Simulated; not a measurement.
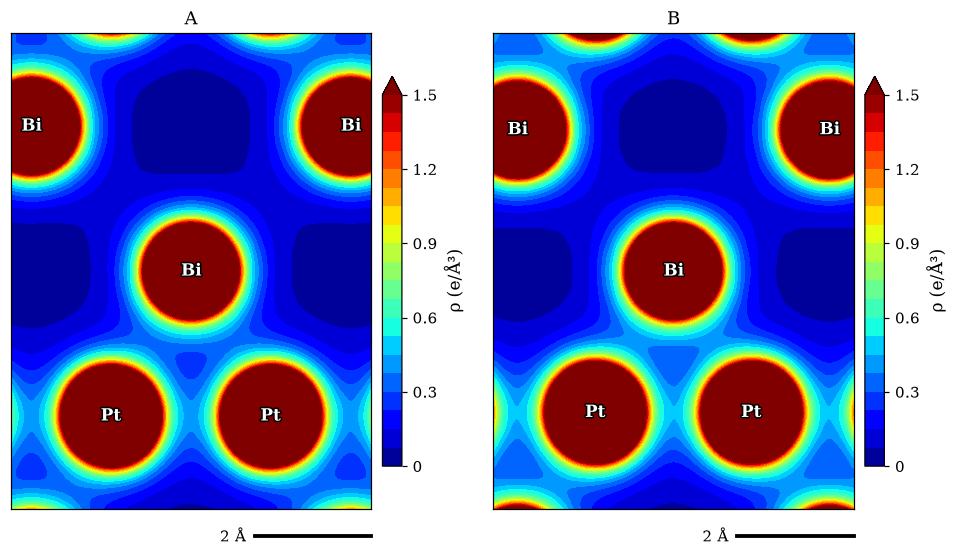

BiPt. The valence pseudo-density of two cells that differ in size, on the (110) plane of each (indices in the axes of the calculation cell), at one length scale and on one colour scale: A has 22.1 Å³ an atom and B 20.6.

Space group P6₃/mmc.

These are results of DFT PBEsol, scalar-relativistic, plane waves, PAW, not measurements.

In a PAW calculation such maps are meaningful between the atoms, not at the nuclei.

Question: What changes from the larger cell to the smaller?

Answer: From the larger cell to the smaller, the shortest Bi–Pt contact goes from 2.84 to 2.78 Å, and the density at its midpoint from 0.35 to 0.4 e/Å³; Pt–Pt goes from 2.75 to 2.68 Å, and the density at its midpoint from 0.4 to 0.46 e/Å³; the pressure goes from 2.6 to 15 GPa.

Wall times with 4 atoms in the input: PBEsol single point, 29 s; PBEsol fixed-volume relaxation, 83 s. They ran on one thread of Arm Neoverse V1. This isn't a like-for-like benchmark. The hosts were shared with other jobs. The program was a development build.
